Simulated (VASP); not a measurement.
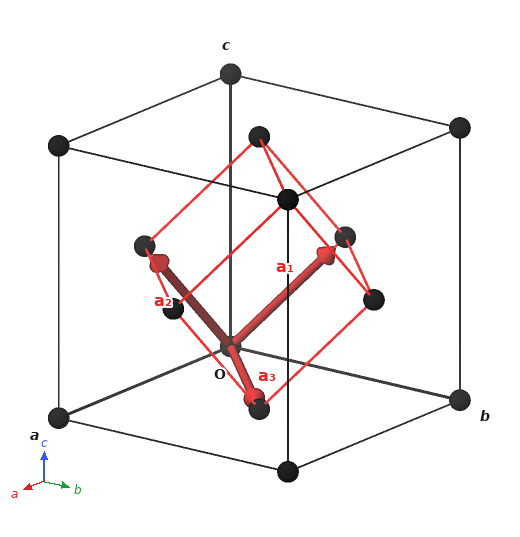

The conventional cell (thin) and a primitive cell (coloured, vectors a₁, a₂, a₃), with the lattice points alone. Crystal: YN, a cell listed in the Materials Project, as set up for an electronic-structure calculation. All values are computed from the atomic coordinates in the standard setting (tolerance 0.002 Å).

a = 5.296 Å, b = 5.296 Å, c = 5.296 Å, α = 90.00°, β = 90.00°, γ = 90.00°.

### What is the centring, and how are the primitive vectors built?

F, face-centred cubic, with lattice points at (0, 0, 0), (1/2, 1/2, 0), (1/2, 0, 1/2), (0, 1/2, 1/2). a₁ = 1/2 b + 1/2 c; a₂ = 1/2 a + 1/2 c; a₃ = 1/2 a + 1/2 b.

### Give the primitive cell's size and content.

Edges 3.745, 3.745, 3.745 Å; angles 60.00°, 60.00°, 60.00°; volume 37.13 Å³, 1/4 of the conventional cell; 2 of its 8 atoms.

The PBE single point behind this (2 atoms in its input) needed 16 s of wall time on one MPI rank of Intel Xeon Platinum 8488C (Sapphire Rapids). Command: `mpirun -np 1 vasp_std > vasp.out`. The host was shared, so the time is rough.
